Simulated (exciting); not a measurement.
# TiPd (P4/mmm) in exciting: reference runs

How does TiPd come out in PBEsol? The cell is run as given.

Everything below comes from runs of exciting sodium. Logs are shortened: lines on timing, memory, paths and dates and some standing lists are left out, and cuts for length are marked.

### Step 1. Starting point

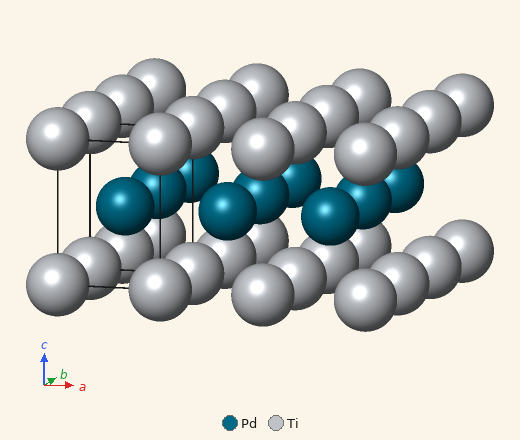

The structure, seen slightly off an axis (palladium blue, titanium light grey).

The cell comes from a database or a generator and needn't be the stable form of this composition.

### Step 2. Single point, PBEsol

The input, input.xml:

```xml
<input>
  <title>TiPd</title>
  <structure speciespath="./" tshift="false">
    <crystal scale="1">
      <basevect>5.319029206108 0.000000000000 0.000000000000</basevect>
      <basevect>0.000000000000 5.319029206108 0.000000000000</basevect>
      <basevect>0.000000000000 0.000000000000 7.305235675972</basevect>
    </crystal>
    <species speciesfile="Pd.xml" rmt="2.3">
      <atom coord="0.500000000000 0.500000000000 0.500000000000"/>
    </species>
    <species speciesfile="Ti.xml" rmt="2">
      <atom coord="0.000000000000 0.000000000000 0.000000000000"/>
    </species>
  </structure>
  <groundstate do="fromscratch" ngridk="9 9 7" rgkmax="9" gmaxvr="14" lmaxapw="10" lmaxmat="10" lmaxvr="8" xctype="GGA_PBE_SOL" stype="Fermi Dirac" swidth="0.00183747" nempty="18" ValenceRelativity="iora*" epsengy="1e-05" epspot="1e-05" maxscl="60" tforce="true" outputlevel="normal"/>
</input>
```

Potentials or basis: all-electron LAPW+lo, shipped species files, valence relativity iora*.

Command:

```sh
$ OMP_NUM_THREADS=1 exciting_smp
```

INFO.OUT:

```text
================================================================================
EXCITING SODIUM started
[... 10 lines left out ...]

 Lattice vectors (cartesian) :
      5.3190292061      0.0000000000      0.0000000000
      0.0000000000      5.3190292061      0.0000000000
      0.0000000000      0.0000000000      7.3052356760

 Reciprocal lattice vectors (cartesian) :
      1.1812654272      0.0000000000      0.0000000000
      0.0000000000      1.1812654272      0.0000000000
      0.0000000000      0.0000000000      0.8600934434

 Unit cell volume                           :     206.6802514966
 Brillouin zone volume                      :       1.2001640778

 Species :    1 (Pd)
     parameters loaded from                 :    Pd.xml
     name                                   :    palladium
     nuclear charge                         :     -46.00000000
     electronic charge                      :      46.00000000
     atomic mass                            :  193991.79260000
     muffin-tin radius                      :       2.30000000
     # of radial points in muffin-tin       :     350

     atomic positions (lattice) :
       1 :   0.50000000  0.50000000  0.50000000

 Species :    2 (Ti)
     parameters loaded from                 :    Ti.xml
     name                                   :    titanium
     nuclear charge                         :     -22.00000000
     electronic charge                      :      22.00000000
     atomic mass                            :   87256.20311000
     muffin-tin radius                      :       2.00000000
     # of radial points in muffin-tin       :     350

     atomic positions (lattice) :
       1 :   0.00000000  0.00000000  0.00000000

 Total number of atoms per unit cell        :       2

 Spin treatment                             :    spin-unpolarised

 Number of Bravais lattice symmetries       :      16
 Number of crystal symmetries               :      16

 k-point grid                               :       9    9    7
 Total number of k-points                   :      60
 k-point set is reduced with crystal symmetries

 R^MT_min * |G+k|_max (rgkmax)              :       9.00000000
 Species with R^MT_min                      :       2 (Ti)
 Maximum |G+k| for APW functions            :       4.50000000
 Maximum |G| for potential and density      :      14.00000000

 G-vector grid sizes                        :      24    24    36
 Total number of G-vectors                  :    9565

 Maximum angular momentum used for
     APW functions                          :      10
     computing H and O matrix elements      :      10
     potential and density                  :       8
     inner part of muffin-tin               :       2

 Total nuclear charge                       :     -68.00000000
 Total electronic charge                    :      68.00000000
 Total core charge                          :      38.00000000
 Total valence charge                       :      30.00000000

 Number of empty states                     :      18
 Total number of valence states             :      34

 Maximum Hamiltonian size                   :     354
 Maximum number of plane-waves              :     328
 Total number of local-orbitals             :      26

 Exchange-correlation type                  :      22
     PBEsol, Phys. Rev. Lett. 100, 136406 (2008)
     Generalised gradient approximation (GGA)

 Smearing scheme                            :    Fermi-Dirac
 Smearing width                             :       0.00183747

[... 17 lines left out ...]
+ SCF iteration number :    1                                                  +
++++++++++++++++++++++++++++++++++++++++++++++++++++++++++++++++++++++++++++++++
 Total energy                               :     -5844.24195187
 _______________________________________________________________
 Fermi energy                               :         0.41030748
 Kinetic energy                             :      6160.41780138
 Coulomb energy                             :    -11822.98072860
 Exchange energy                            :      -177.80500415
 Correlation energy                         :        -3.87402050
[... 560 lines left out ...]
 RMS change in effective potential (target) :  0.160569E-07  ( 0.100000E-04)
 Absolute change in total energy   (target) :  0.535847E-07  ( 0.100000E-04)
 Charge distance                   (target) :  0.904814E-08  ( 0.100000E-04)
 Abs. change in max-nonIBS-force   (target) :   0.00000      ( 0.500000E-04)

++++++++++++++++++++++++++++++++++++++++++++++++++++++++++++++++++++++++++++++++
| Convergency criteria checked for the last 2 iterations                       +
| Convergence targets achieved. Performing final SCF iteration                 +
++++++++++++++++++++++++++++++++++++++++++++++++++++++++++++++++++++++++++++++++
 Total energy                               :     -5897.52892162
 _______________________________________________________________
 Fermi energy                               :         0.39329453
 Kinetic energy                             :      6128.20074637
 Coulomb energy                             :    -11842.79192844
 Exchange energy                            :      -179.05435666
 Correlation energy                         :        -3.88338289

 DOS at Fermi energy (states/Ha/cell)       :        62.32642981

 Electron charges :
     core                                   :        38.00000000
     core leakage                           :         0.00000013
     valence                                :        30.00000000
     interstitial                           :         4.17241843
     charge in muffin-tin spheres :
                  atom     1    Pd          :        44.33144592
                  atom     2    Ti          :        19.49613564
     total charge in muffin-tins            :        63.82758157
     total charge                           :        68.00000000

++++++++++++++++++++++++++++++++++++++++++++++++++++++++++++++++++++++++++++++++
+ Self-consistent loop stopped                                                 +
++++++++++++++++++++++++++++++++++++++++++++++++++++++++++++++++++++++++++++++++
 STATE.OUT is written

--------------------------------------------------------------------------------
- Writing atomic positions and forces                                          -
--------------------------------------------------------------------------------

 Atomic positions (lattice) :
 atom     1  Pd  :     0.50000000    0.50000000    0.50000000
 atom     2  Ti  :     0.00000000    0.00000000    0.00000000

 Total atomic forces including IBS (cartesian) :
 atom     1  Pd  :     0.00000000    0.00000000    0.00000000
 atom     2  Ti  :     0.00000000    0.00000000    0.00000000

 Atomic force components including IBS (cartesian) :
 atom     1  Pd  :     0.00000000    0.00000000    0.00000000   HF force
                 :    -0.00000000    0.00000000    0.00000000   core correction
                 :     0.00000000    0.00000000    0.00000000   IBS correction
 atom     2  Ti  :    -0.00000000    0.00000000    0.00000000   HF force
                 :     0.00000000    0.00000000    0.00000000   core correction
                 :    -0.00000000    0.00000000    0.00000000   IBS correction

********************************************************************************
[... 7 lines left out ...]
| EXCITING SODIUM stopped                                                      =
================================================================================
```

LINENGY.OUT:

```text
Species :    1 (Pd), atom :    1
 APW functions :
  l =  0, order =  1 :   0.4975000000
  l =  1, order =  1 :    1.017500000
  l =  2, order =  1 :   0.1725000000
  l =  3, order =  1 :   0.1500000000
  l =  3, order =  2 :   0.1500000000
  l =  4, order =  1 :   0.1500000000
[... 11 lines left out ...]
  l = 10, order =  1 :   0.1500000000
  l = 10, order =  2 :   0.1500000000
[... 35 lines left out ...]
 local-orbital functions :
  l.o. =  1, l =  0, order =  1 :    1.222500000
  l.o. =  1, l =  0, order =  2 :    1.222500000
  l.o. =  2, l =  1, order =  1 :  -0.7987500000
  l.o. =  2, l =  1, order =  2 :  -0.7987500000
  l.o. =  3, l =  2, order =  1 :   0.3250000000
  l.o. =  3, l =  2, order =  2 :   0.3250000000
  l.o. =  4, l =  0, order =  1 :    1.222500000
  l.o. =  4, l =  0, order =  2 :    1.222500000
  l.o. =  4, l =  0, order =  3 :   -1.683450000
  l.o. =  5, l =  1, order =  1 :  -0.7987500000
  l.o. =  5, l =  1, order =  2 :  -0.7987500000
  l.o. =  5, l =  1, order =  3 :  -0.7959000000
```

WARNINGS.OUT:

```text
Inversion symmetry is present. Consider using input%groundstate%solver%type = "inversionsymmetry"
```

Wall time 3.5 min (1 thread of Arm Neoverse V1, shared host); peak memory 0.13 GiB.

Results:

```yaml
Free_energy: -160479.9558 eV
Band_gap_on_the_k_mesh: none (metal or under the smearing width)
All_electrons_inside_the_program's_atomic_spheres: Pd 44.33; Ti 19.50 (radii Pd 2.3, Ti 2.0 bohr)
```

Levels at points of the mesh, in eV from the Fermi level:
```csv
k point,band 13,band 14,band 15,band 16,band 17,band 18
"(0.00, 0.00, 0.00)",-2.91,-1.84,-0.47,0.64,2.74,2.74
```

Caveat: the log's total energy holds no entropy term; the free energy is that total less TS from the occupations.
